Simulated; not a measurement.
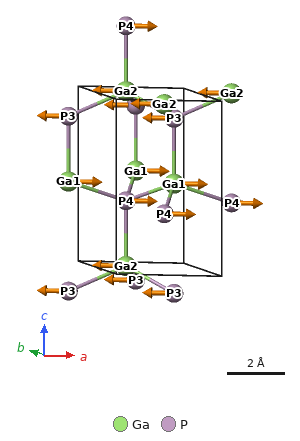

The lowest optical mode of a crystal of GaP relaxed at 8 GPa, space group P6₃mc (No. 186), at the zone centre. Displacements are drawn as orange arrows; their common scale and sign are arbitrary. Style: ball-and-stick. Shown: the cell of the calculation, slightly off an axis.

Level of theory: DFT PBE, scalar-relativistic, plane waves, PAW.

The input:
```yaml
crystal:
  lattice:
    - [3.7690724558, 0.0, 0.0]
    - [-1.8845362279, 3.2641124955, 0.0]
    - [0.0, 0.0, 6.2228366233]
  atoms:
    - { symbol: Ga, position: [0.6666666667, 0.3333333333, 0.5003526368] }
    - { symbol: Ga, position: [0.3333333333, 0.6666666667, 0.0003526368] }
    - { symbol: P, position: [0.6666666667, 0.3333333333, 0.8736473632] }
    - { symbol: P, position: [0.3333333333, 0.6666666667, 0.3736473632] }
basis:
  ecutwfc: 420
kpoints:
  mp_grid: { grid: [12, 12, 6] }
hamiltonian:
  xc: pbe
scf:
  occupations: { method: fixed }
output:
  eigenvalues: true
phonons:
  method: dfpt
  dielectric: true
  rigid_motions: translations
  eigenvectors: true
```

Run as
```bash
dft run input.yaml --threads 1 --pin off --max-ram 3072MiB --backend cpu --events-out ev --progress --plain --runs-dir out
```

Frequencies are those without the non-analytic (LO–TO) term.

**Is the structure stable against all modes at this point?**

Yes: this softest mode has a real frequency, and so have all others here. That speaks for this wave vector alone: the rest of the zone wasn't checked in this run. This is the E₂ mode (doubly degenerate; one member of the set is drawn) at 2.02 THz, the lowest optical level, Raman-active by symmetry. All motion is along a; atoms of one kind move against one another, with no net shift of any sublattice; it mainly bends the Ga–P bonds; the kinetic energy is shared as Ga 72 %, P 28 %.

Timing: the PBE phonon run behind this took 6.4 min (wall time) on one thread of Intel Xeon Platinum 8488C (Sapphire Rapids), with a peak memory of 2 GiB. The host was shared, so the time is rough. The program was a development build.
